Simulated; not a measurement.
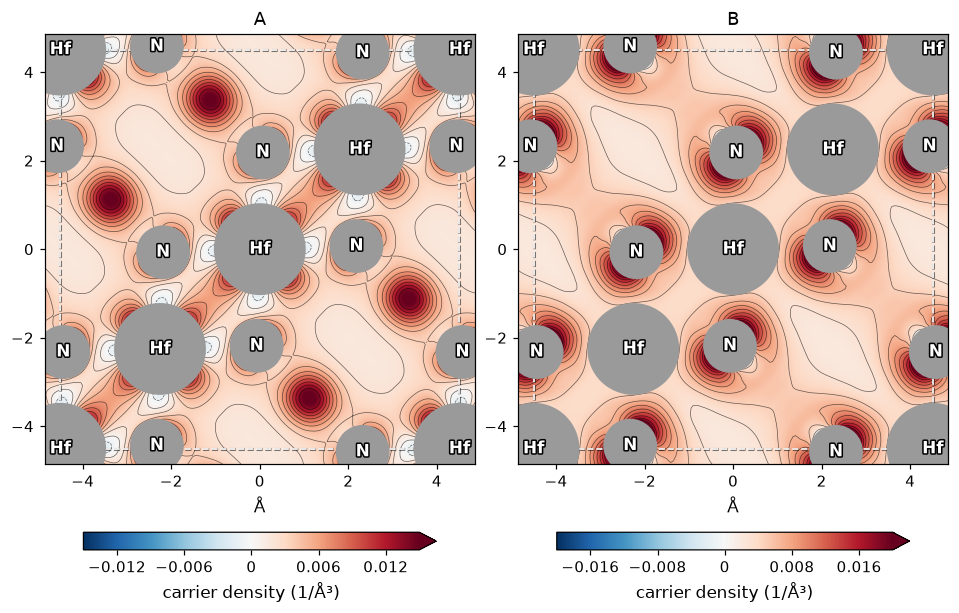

Hf$_{3}$N$_{4}$, doped once with holes and once with electrons (1 e in the calculation's cell of 14 atoms, uniform background, atoms fixed). Each panel shows the carrier's density (positive where it sits) on the (100) plane of the conventional cell; grey discs cover the cores. Cores are masked to 1.0 Å (Hf) and 0.6 Å (N). This is very heavy doping.

Space group Fd-3m. The cell comes from a database of computed structures, not from a measurement.

Level of theory: DFT PBEsol, scalar-relativistic, plane waves, PAW.

### Which panel shows the hole and which the electron?

A is the electron: outside the cores it is densest at the edge of the masked core of Hf; it divides as N about 55 % and Hf about 45 %. B is the hole: outside the cores it is densest at the edge of the masked core of N; it divides as N about 70 % and Hf about 30 %. Shares are sums over atomic cells sized by the Bader volumes, which fill 40 % (Hf) and 60 % (N) of the cell, so only an excess over these marks a preference; they are shares of the net change, screening included, and the band-edge orbitals themselves can be more concentrated.

Run times: 28 s (electron) and 29 s (hole), on 4 threads of Intel(R) Xeon(R) 6975P-C (Granite Rapids) (shared host).
